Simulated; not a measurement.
**AlGaAs₂: 6 runs along one coordinate**

System: AlGaAs₂ (4 atoms in the cell).
Method: DFT LDA, scalar-relativistic, plane waves, PAW, no spin polarisation.

The 6 runs differ only in the geometry, by a strain of the cell at fixed fractional positions. Against run 3, the strain is εxx = 0.95 η, εxy = 0.01 η and εyy = η. The structure derives from a Materials Project entry.

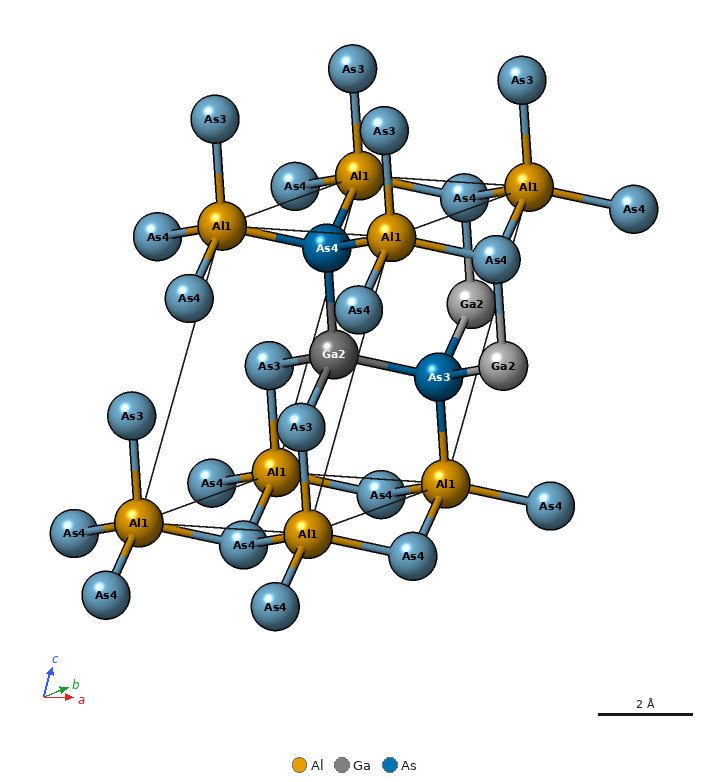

Figure 1. The structure of run 3 (ball-and-stick view of the reduced cell, seen at an oblique angle; neighbours outside the cell are drawn fainter; atoms are numbered from 1 in the order of the input).

**Input of run 3**
```yaml
crystal:
  lattice:
    - [2.0165213879, 1.0936712249, 6.4854579045]
    - [-2.0470782027, 1.1465971808, 6.4854579045]
    - [0.0305568149, -2.2402684058, 6.4854579045]
  atoms:
    - { symbol: Al, position: [0.9997302793, 0.9997302793, 0.9997302793] }
    - { symbol: Ga, position: [0.5001818167, 0.5001818167, 0.5001818167] }
    - { symbol: As, position: [0.125065626, 0.125065626, 0.125065626] }
    - { symbol: As, position: [0.625023278, 0.625023278, 0.625023278] }
basis:
  ecutwfc: 420
kpoints:
  mp_grid: { grid: [9, 9, 9] }
hamiltonian:
  xc: lda
scf:
  occupations: { method: gaussian, width: 0.05 }
output:
  forces: true
  stress: true
  eigenvalues: true
```

Command:
```bash
dft run input.yaml --threads 1 --pin off --max-ram 2048MiB --backend cpu --events-out ev --progress --plain --runs-dir out
```

Run 4 differs from it as follows:
```diff
-    - [2.0165213879, 1.0936712249, 6.4854579045]
-    - [-2.0470782027, 1.1465971808, 6.4854579045]
-    - [0.0305568149, -2.2402684058, 6.4854579045]
+    - [2.0429347167, 1.1089209674, 6.4854579045]
+    - [-2.0734915316, 1.1618469233, 6.4854579045]
+    - [0.0305568149, -2.2707678908, 6.4854579045]
```

**Results, with one run withheld**

```tsv
run	strain parameter η (%)	free energy per atom, from the lowest run given (meV)	pressure (GPa)	gap on the mesh (eV)
1	−4.0952	56.10	7.86	0.80
2	−1.3617	6.73	2.40	0.88
3	0.0000	0.00	0.22	0.71
4	1.3617	?	?	?
5	2.7336	15.67	−3.26	0.38
6	4.0952	35.70	−4.61	0.23
```

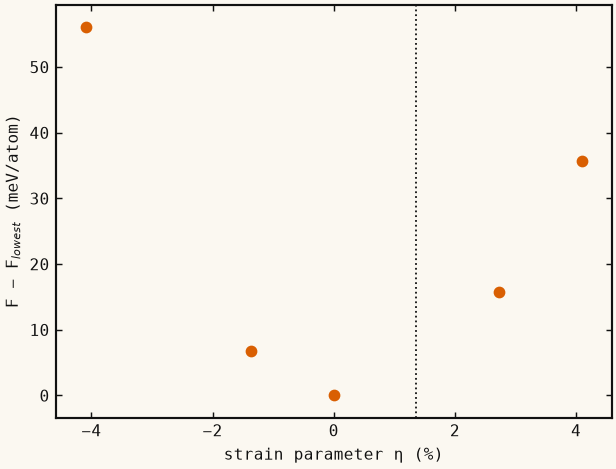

Figure 2. Free energy per atom of the runs given; the dotted line marks run 4.

Estimate the energy of run 4 from the others.

A cubic polynomial in the coordinate, fitted to the 5 runs given, misses them by at most 0.04 meV per atom. With x = η − 0.2744, it reads F = −0.1459 + 0.36765 x + 2.6716 x² − 0.081958 x³ (meV per atom). At run 4 it gives 3.31 meV per atom, and the run itself gives 3.34. The fit has its minimum at η = 0.2058 %. The gap on the mesh lies between 0.23 eV (run 6) and 0.88 eV (run 2); run 4 has 0.55 eV. These are gaps of this functional on this mesh, which can miss the band edges; they aren't the measured gap.

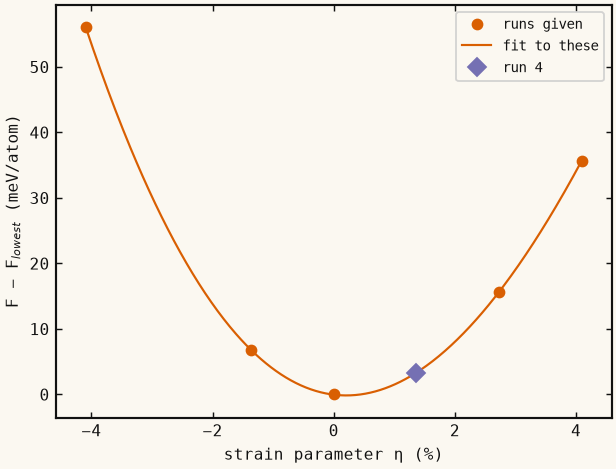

Figure 3. The fit and the withheld run.

**Output, shortened to warnings, some set-up lines, iterations and results (run 4)**
```
Basis set: ecut = 420 eV, 1785 PW (Γ), FFT grids on a1−a3, a2−a3, a3
Symmetry: 1 space group operations
k-points: 365 of 729 (time reversal used)
Initial density: superposition of atomic densities (neutral atoms: chi_scale 0, normalization atom), corrected by the library's trained network
[...]
SCF iter   1: F=—  HF=-13768.715909 eV  |F-HF|=—  |Δ(HF+E_count)|=         —  Δρ=4.60e-3  dr2=1.54e-2  ethr=1.77e-3  ⟨swp⟩=6.2  Hψ=44746  notcnv=0
SCF iter   2: F=—  HF=-13768.710849 eV  |F-HF|=—  |Δ(HF+E_count)|=   5.06e-3  Δρ=2.60e-3  dr2=3.88e-3  ethr=3.35e-5  ⟨swp⟩=1.0  Hψ=13163  notcnv=0  defer=8
SCF iter   3: F=—  HF=-13768.710326 eV  |F-HF|=—  |Δ(HF+E_count)|=   5.23e-4  Δρ=5.78e-4  dr2=3.13e-4  ethr=8.43e-6  ⟨swp⟩=2.0  Hψ=14138  notcnv=0  defer=8
SCF iter   4: F=—  HF=-13768.710228 eV  |F-HF|=—  |Δ(HF+E_count)|=   9.83e-5  Δρ=2.24e-4  dr2=4.99e-5  ethr=6.80e-7  ⟨swp⟩=2.0  Hψ=14601  notcnv=0  defer=8
SCF iter   5: F=—  HF=-13768.710206 eV  |F-HF|=—  |Δ(HF+E_count)|=   2.20e-5  Δρ=7.70e-5  dr2=6.59e-6  ethr=1.08e-7  ⟨swp⟩=2.0  Hψ=13484  notcnv=0  defer=34
SCF iter   6: F=—  HF=-13768.710207 eV  |F-HF|=—  |Δ(HF+E_count)|=   1.44e-6  Δρ=1.34e-5  dr2=2.26e-7  ethr=1.43e-8  ⟨swp⟩=2.0  Hψ=12064  notcnv=0  defer=41
SCF iter   7: F=-13768.710207 eV  HF=-13768.710207 eV  |F-HF|=2.57e-8  |Δ(HF+E_count)|=   2.68e-8  Δρ=4.08e-6  dr2=1.84e-8  ethr=2.17e-10  ⟨swp⟩=8.2  Hψ=45406  notcnv=0
SCF 1 converged in 7 iterations: F = -13768.710207 eV  dr2 = 1.84e-8
SCF converged after 7 iterations
Free energy (F): -13768.710207 eV
Harris-Foulkes:  -13768.710207 eV  (|F-HF|=2.57e-8)
Internal energy: -13768.710207 eV  (E = F + TS)
E sigma→0 (E₀):  -13768.710207 eV
Fermi energy:    7.310675 eV
--- Per-component energies (eV) ---
  E_band       = -605.183333
  E_kinetic    = 347.297169
  E_local      = -6411.627673  (includes V_loc(G=0)·N_el)
  E_nonlocal   = -892.599781
  E_hartree    = 3282.229696
  E_xc         = -266.147306
  E_vxc        = -247.224893  (∫ρ·V_xc dr)
  E_paw        = -5864.324673  (= ΣΔE_a)
  E_vpaw       = 34.514609  (= ΣTr[D̂ρ^β])
  E_aug_tail   = -0.000112  (compensation charges beyond the density's cutoff)
  E_ewald      = -3969.472184
  E_core_change = 5.934657  (= ΣΔE_core)
  E_smearing   = -0.000000  (= −TS)
  E_closure    = -0.000000  (closes the sum)
  Σ components = -13768.710207   (vs F -13768.710207, Δ=0.00e0)
--- Forces (eV/Å), atoms counted from 1 ---
  atom   1  Al    -0.12691350     0.28637103    -0.09251447
  atom   2  Ga    -0.09860312     0.23659263    -0.08510863
  atom   3  As     0.10044323    -0.24063087     0.08145700
  atom   4  As     0.12507506    -0.28233525     0.09617022
  max |Σ_I F_I| component: 4.13e-6 eV/Å
--- Stress (GPa, compression-positive) ---
       -4.853645       1.479407      -0.432389
        1.479407       0.420129       0.953562
       -0.432389       0.953562      -0.516080
  P = ⅓ Tr σ = -1.6499 GPa (-16.499 kbar)
```

Cost: 6 timed runs behind this (LDA single point; inputs of 4 atoms) took 36 to 45 s of wall time each (median 37 s), on one thread of Intel Xeon 6975P-C (Granite Rapids). The hosts were shared, and the program was a development build.
